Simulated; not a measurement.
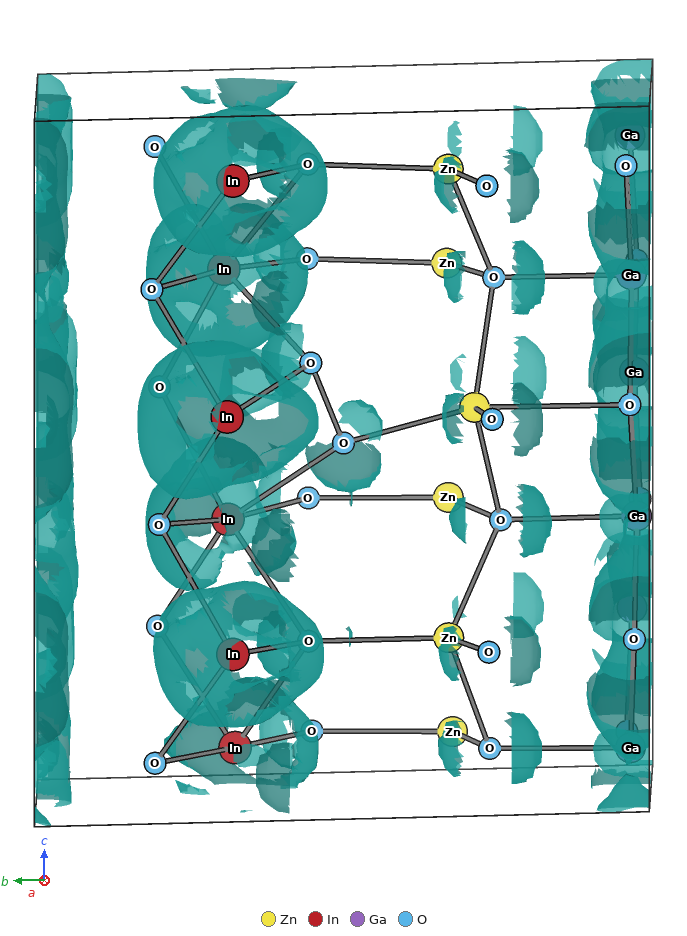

The picture shows: Interstitial O in ZnInGaO4 (42-site supercell, charge −1 at the neutral defect's positions). Change of density from the neutral defect, for each electron added, positive where density is gained: teal surfaces at +0.004, none at −0.004 1/Å³, in the supercell (defect at the centre) seen at an oblique angle (the regions close to the nuclei are left out). Cores are masked to 0.8 Å (Zn), 0.9 Å (In), 0.8 Å (Ga) and 0.6 Å (O).

Host space group R3m; k mesh 2×2×1, Gaussian smearing of 0.05 eV; spin-polarised; the charge is compensated by a uniform background, with no correction for the cell's size. The O atom has relaxed 1.4 Å away from where it was put; distances are from its end position. The host cell comes from a database of computed structures, not from a measurement. Periodic copies of the defect are only 5.8 Å apart, so its states may overlap. The defect started at one place with small seeded moments; other sites and spin states weren't tried.

Level of theory: DFT PBE, scalar-relativistic, plane waves, PAW.

In a PAW calculation such maps are meaningful between the atoms, not at the nuclei.

> Where does the charge come from or go?

The map is the change of the whole density, so it holds the host's screening as well as the carrier: under 10 % of it stands above the even share that like atoms far from the site hold, and about 10 % lies on the four atoms within 2.2 Å of the site, out of 43.
Shares are sums over atomic cells sized by the Bader volumes.
Neither charge state keeps a moment in this calculation; in the one with an odd electron count both spins share partly filled bands, which isn't shown to be the ground state.
The charged cell has no gap at its Fermi level and the moment changes by less than the charge: the charge is exchanged largely with partly filled bands or levels, so in this small cell it isn't a clean charge state of the defect, whatever the isolated defect does.

Run times: 4 min (charged defect), 17 s (perfect supercell) and 4 min (neutral defect), on 4 threads of Arm Neoverse N1, on a shared host.
